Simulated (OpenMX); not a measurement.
# Energy of MgB2 along an even scaling of the cell

System: MgB2 (P6/mmm, 3 atoms in the cell).
Method: Kohn-Sham DFT of a periodic cell, PBE, OpenMX 2013 PBE set, no spin polarisation (OpenMX 3.8.5).

The 7 runs differ only in the geometry, by an even scaling of the cell at fixed fractional positions. The structure derives from an entry of the Crystallography Open Database.

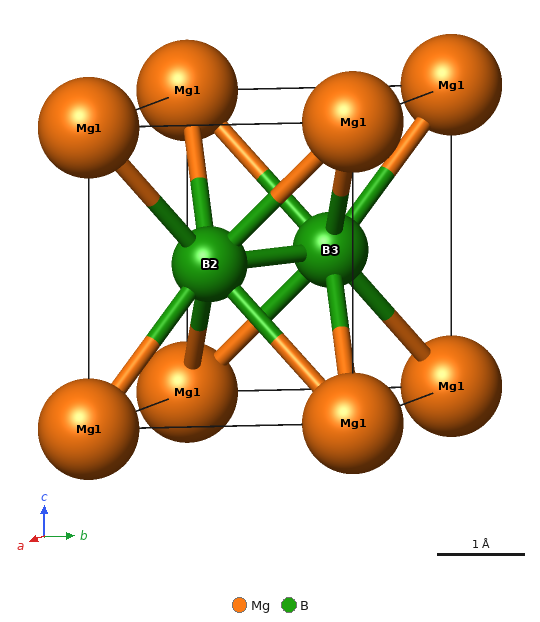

Figure 1. The structure of run 4 (ball-and-stick view of the cell of the calculation, seen slightly off an axis; atoms are numbered from 1 in the order of the input). An atom can appear more than once, as a periodic image.

**Input of run 4**
```
System.CurrrentDirectory             ./
System.Name                          MgB2
DATA.PATH                            ./DFT_DATA13
level.of.stdout                      1
level.of.fileout                     1
Species.Number                       2
<Definition.of.Atomic.Species
  Mg  Mg7.0-s3p2d1           Mg_PBE13
  B   B7.0-s2p2d1            B_PBE13
Definition.of.Atomic.Species>

Atoms.Number                         3
Atoms.SpeciesAndCoordinates.Unit     FRAC
<Atoms.SpeciesAndCoordinates
    1  Mg    0.0000000000    0.0000000000    0.0000000000   4.000  4.000
    2  B     0.6666666667    0.3333333333    0.5000000000   1.500  1.500
    3  B     0.3333333333    0.6666666667    0.5000000000   1.500  1.500
Atoms.SpeciesAndCoordinates>

Atoms.UnitVectors.Unit               Ang
<Atoms.UnitVectors
     3.0850000000    0.0000000000    0.0000000000
    -1.5425000000    2.6716883707    0.0000000000
     0.0000000000    0.0000000000    3.5230000000
Atoms.UnitVectors>

scf.XcType                           GGA-PBE
scf.SpinPolarization                 off
scf.ElectronicTemperature            580.226
scf.energycutoff                     500.0
scf.maxIter                          100
scf.EigenvalueSolver                 band
scf.Kgrid                            11 11 9
scf.Mixing.Type                      rmm-diisk
scf.Init.Mixing.Weight               0.05
scf.Min.Mixing.Weight                0.001
scf.Max.Mixing.Weight                0.3
scf.Mixing.History                   25
scf.Mixing.StartPulay                8
scf.criterion                        1.0e-8
scf.stress.tensor                    on
MD.Type                              nomd
```

Command:
```bash
openmx MgB2.dat -nt 1 > MgB2.std
```

Run 6 has the same physical settings and fractional positions; its lattice vectors (Å) are:
```
   3.125597    0.000000    0.000000
  -1.562798    2.706846    0.000000
   0.000000    0.000000    3.569361
```

**Results, with one run withheld**

```csv
run,volume per atom (Å³),"free energy per atom, from the lowest run given (meV)"
1,9.098,15.78
2,9.292,6.32
3,9.485,1.19
4,9.679,0.00
5,9.873,2.35
6,10.066,?
7,10.260,16.66
```

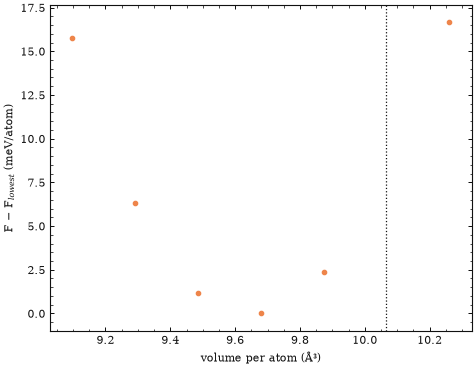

Figure 2. Free energy per atom of the runs given; the dotted line marks run 6.

What should run 6 give?

A cubic polynomial in V^(−2/3) (the Birch–Murnaghan form), fitted to the 6 runs given, misses them by at most 0.02 meV per atom. With x = V^(−2/3) − 0.22136 Å⁻², it reads F = 0.015542 + 275.75 x + 2.0822e+05 x² − 2.3366e+05 x³ (meV per atom). At run 6 it gives 8.00 meV per atom, and the run itself gives 8.00. The fit has its minimum at 9.645 Å³ per atom, where V d²F/dV² gives 150 GPa. Cell shape and fractional positions are held, so this is the stiffness under even scaling; the relaxed bulk modulus wasn't computed.

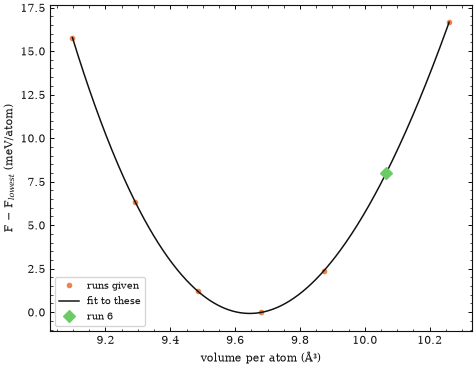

Figure 3. The fit and the withheld run.

**Some lines of the output (run 6)**
```
[...]
  Cell_Volume =    203.790276358338 (Bohr^3)
        Total energy (Hartree) at MD = 1
   kloop=0
   kloop=1
   kloop=544
```

Notes: With a small basis of atomic orbitals these values can differ much from converged plane-wave results.

Run times: 7 timed runs behind this (PBE single point; inputs of 3 atoms) took 4.3 to 5.4 min of wall time each (median 4.9 min), on one thread of Arm Neoverse N1. The hosts were shared, so the times are rough.
